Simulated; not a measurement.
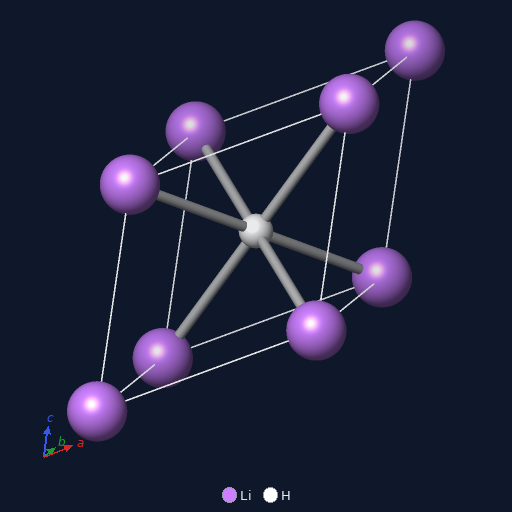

System: LiH, space group Fm-3m (No. 225). The picture shows the cell.

Structure:
```
CELL_PARAMETERS angstrom
0.00000 2.03250 2.03250
2.03250 0.00000 2.03250
2.03250 2.03250 0.00000
ATOMIC_POSITIONS crystal
Li 0.00000 0.00000 0.00000
H 0.50000 0.50000 0.50000
```

Method: one atom of a crystal moved over a plane, all else fixed, by plane-wave density functional theory with PAW datasets, free energies less that of the undisturbed cell. Level: r2SCAN, no spin polarisation.

wave cutoff 500 eV; k mesh 10×10×10; occupations Gaussian; smearing width 0.05 eV; k shift (0, 0, 0) (mesh steps); start as given; moved atom 1; direction 1 (0.7071, 0.7071, 0) (Cartesian unit vector); direction 2 (0, 0, 1) (Cartesian unit vector).

Predict the map of the energy change over displacement d2 and displacement d1. The grid: displacement d2 −0.3, −0.15, 0, 0.15, 0.3 Å; displacement d1 −0.3, −0.15, 0, 0.15, 0.3 Å.

At the origin the energy is lower than all eight neighbouring grid points, so a minimum lies at or close to the given structure. The energy change is least, 0.0000 eV/cell, at displacement d2 of 0 Å and displacement d1 of 0 Å, and largest, 0.0917 eV/cell, at displacement d2 of −0.3 Å and displacement d1 of −0.3 Å (and at equivalent points).

Energy change (eV/cell); rows displacement d1 (Å), columns displacement d2 (Å):
|  | −0.3 | −0.15 | 0 | 0.15 | 0.3 |
| --- | --- | --- | --- | --- | --- |
| −0.3 | 0.0917 | 0.0569 | 0.0489 | 0.0569 | 0.0917 |
| −0.15 | 0.0682 | 0.0229 | 0.0117 | 0.0229 | 0.0682 |
| 0 | 0.0612 | 0.0124 | 0.0000 | 0.0124 | 0.0612 |
| 0.15 | 0.0682 | 0.0229 | 0.0117 | 0.0229 | 0.0682 |
| 0.3 | 0.0917 | 0.0569 | 0.0489 | 0.0569 | 0.0917 |

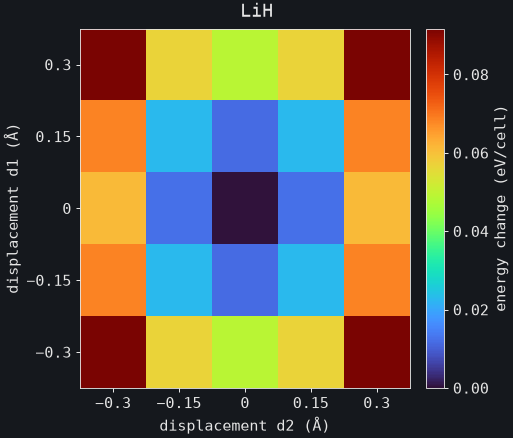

Note: reference crystal is not relaxed.

Timing: 9 of the runs behind this (r2SCAN single point; inputs of 2 atoms) needed 1.5 to 8.9 s of wall time each (median 5.8 s), on one thread of Arm Neoverse V1 or virtual AMD Turin (Zen 5). Launch command: `dft run input.yaml --threads 1 --pin off --max-ram 2560MiB --backend cpu --events-out ev --progress --plain --runs-dir out`. The hosts were shared, and the program was a development build.
